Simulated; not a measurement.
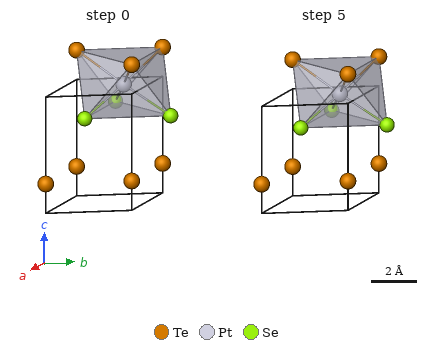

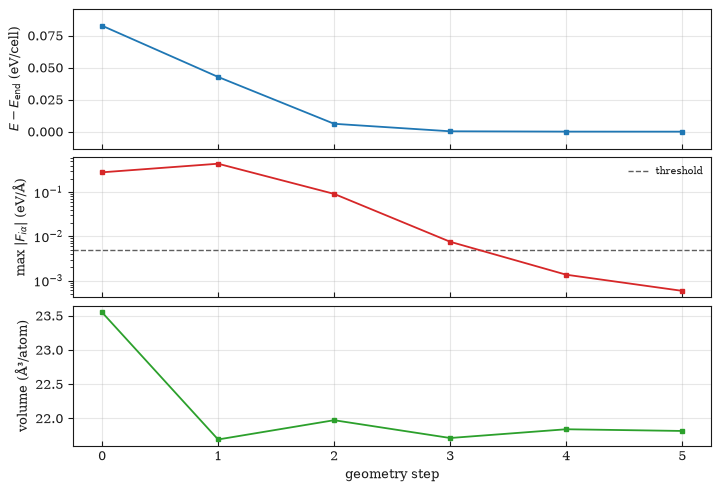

First and last geometry of a relaxation of a crystal of TePtSe (set up in P3m1), with the history of the run. Style: polyhedral. Shown: the cell of the calculation, slightly off an axis.

These are results of DFT PBE+D3(BJ), scalar-relativistic, plane waves, PAW, not measurements. Settings: plane-wave cutoff 420 eV; k-point mesh 12 × 12 × 8; occupations gaussian; smearing width 0.1 eV; no spin polarisation; cell and atoms relaxed; force threshold 0.005 eV/Å; at most 80 steps.

What do the curves and the structures tell?

The atom that moves furthest relative to the cell is the Te atom (0.10 Å along +c). By element the largest moves are Te 0.10 Å, Se 0.09 Å, Pt 0.01 Å. Cell: a = b 3.908 → 3.923 Å (+0.4 %), c 5.342 → 4.911 Å (−8.1 %). Volume −7.4 %. Some distances before and after: Pt–Te 2.650 → 2.657 Å. The space group stays P3m1 (No. 156). After 5 geometry steps the energy has fallen by 82.8 meV per cell of the calculation. The largest force component goes from 0.28 to 0.00059 eV/Å. The pressure goes from −1.37 to 0.00 GPa. The run took of the order of 3 core-minutes on a shared host.

| step | E − E(0), meV/atom | largest force component, eV/Å | pressure, GPa | volume, Å³/atom |
| --- | --- | --- | --- | --- |
| 0 | 0.00 | 0.2815 | -1.37 | 23.550 |
| 1 | -13.34 | 0.4404 | 0.21 | 21.691 |
| 2 | -25.54 | 0.0916 | -0.20 | 21.973 |
| 3 | -27.49 | 0.0076 | 0.27 | 21.713 |
| 4 | -27.57 | 0.0014 | -0.09 | 21.840 |
| 5 | -27.59 | 0.0006 | 0.00 | 21.816 |
